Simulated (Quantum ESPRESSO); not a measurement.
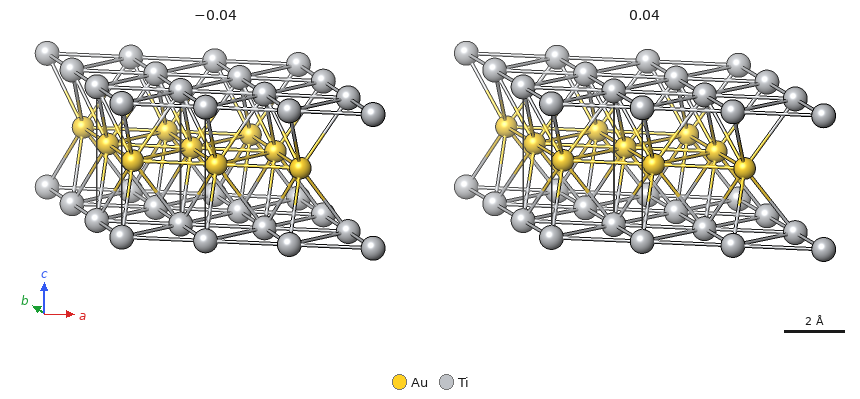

A crystal of TiAu (set up in Amm2), held at several strains, with the atoms relaxed (per unit of the tabulated number the cell is strained by 1.0 along a). The picture shows the first and the last member. The picture is a ball-and-stick view of the cell of the calculation, repeated 3 × 3 × 1 with one cell outlined, seen slightly off an axis.

Computed with Quantum ESPRESSO 7.5: PBEsol, GBRV 1.5 PBEsol. (plane-wave cutoff 612.3 eV; k-point mesh 10 × 10 × 6; occupations fermi-dirac; smearing width 0.05 eV; no spin polarisation)

```csv
strain,energy (meV/atom)
−0.04,−23.37
−0.02,−13.90
−0.01,−7.51
0,0.00
0.01,?
0.02,17.83
0.04,38.93
```

**Estimate the missing row from the others, and compare with the calculation.**

A parabola through three neighbouring rows (−0.01, 0, 0.02) gives, with Lagrange weights, (−0.3333)(−7.51) + (1.0000)(0.00) + (0.3333)(17.83) = 8.45 meV/atom. The calculation gives 8.48 meV/atom. The estimate is 0.03 meV/atom too low. The lowest tabulated energy lies at −0.04, so the unstrained cell isn't a minimum along this strain at this level. From the first member to the last: Ti–Ti 2.867 → 3.106 Å, Au–Au 2.867 → 3.106 Å, Au–Ti 2.824 → 2.891 Å.

The whole series:

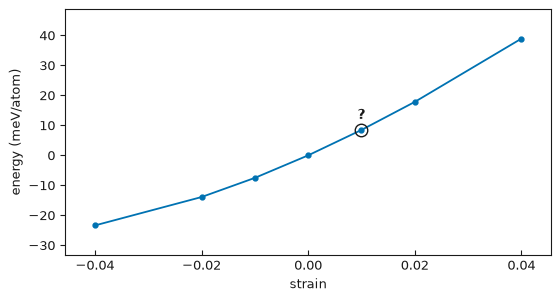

Whether another phase lies lower wasn't checked.

Cost: 7 timed runs behind this (PBEsol relaxation; inputs of 2 atoms) took 19 s to 2.6 min of wall time each (median 2 min), on 2 MPI ranks of Arm Neoverse V2. Launch command: `OMP_NUM_THREADS=1 mpirun -n 2 pw.x -nk 2 -in pw.in > pw.out`. The hosts were shared with other jobs, which can slow a run.
